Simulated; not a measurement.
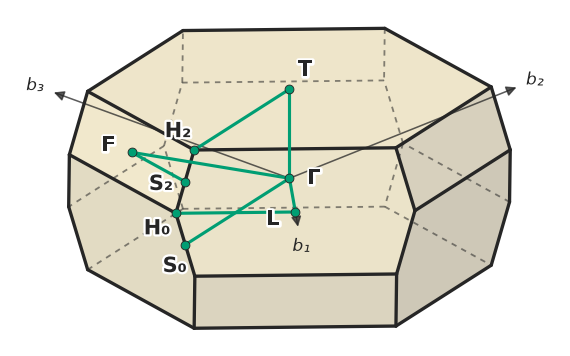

The figure shows the first Brillouin zone with its special points and a band path. Crystal: Ca2AsI, the input geometry of an electronic-structure calculation (not necessarily at equilibrium). Symmetry computed with spglib at a tolerance of 0.002 Å; standard conventional cell.

Labels and path follow the convention of Hinuma et al. (2017), as computed by seekpath; the arrows show the directions of the reciprocal primitive vectors b₁, b₂, b₃.

### Which Bravais lattice has this zone?

A rhombohedral lattice (hR; extended symbol hR1). The zone is a truncated octahedron in its combinatorial type: 14 faces (6 with 4 edges, 8 with 6 edges), 36 edges, 24 vertices.

### In which order does the conventional band path visit the special points?

Γ–T–H₂ | H₀–L–Γ–S₀ | S₂–F–Γ

The calculation behind this (4 atoms in its input) took 94 s of wall time on one thread (processor not recorded). The program was a development build.
